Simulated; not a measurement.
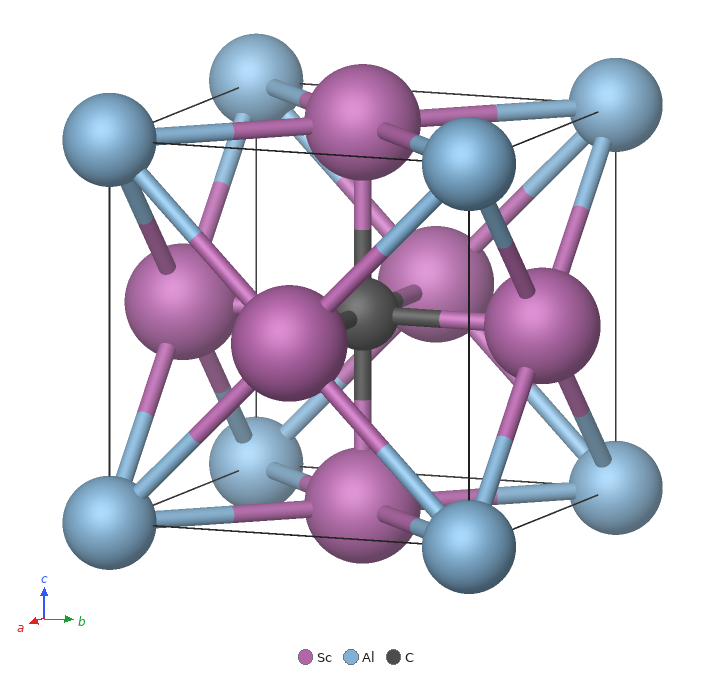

Structure drawing (ball-and-stick), viewed slightly off an axis. The conventional unit cell is drawn as a box.

Find the formula by counting the atoms in the cell.

Answer. Sc3AlC. The cell holds 3 Sc, 1 Al, 1 C, counting shared atoms by their share.

Which space group does it belong to?

Answer. Pm-3m (No. 221), with Sc on 3c, Al on 1a and C on 1b.

How many neighbours does C have, and of what kind?

Answer. Six Sc in an octahedral arrangement.

Is the bonded network molecular, chain-like, layered or three-dimensional?

Answer. The bonds build a three-dimensional framework.

Starting structure: a structure listed in the Materials Project. The cell was then strained or its atoms displaced on purpose. It was run through an electronic-structure code as a DFT input.

At this level of theory the cell isn't at rest (compressed, at 7 GPa), so its distances can differ from those at equilibrium, the more so the softer the solid.

Cost: the r2SCAN single point behind this (5 atoms in its input) needed 23 s on one thread (processor not recorded). Launch command: `dft run input.yaml --threads 1 --pin off --max-ram 2560MiB --backend cpu --events-out ev --progress --plain --runs-dir out`. The program was a development build.
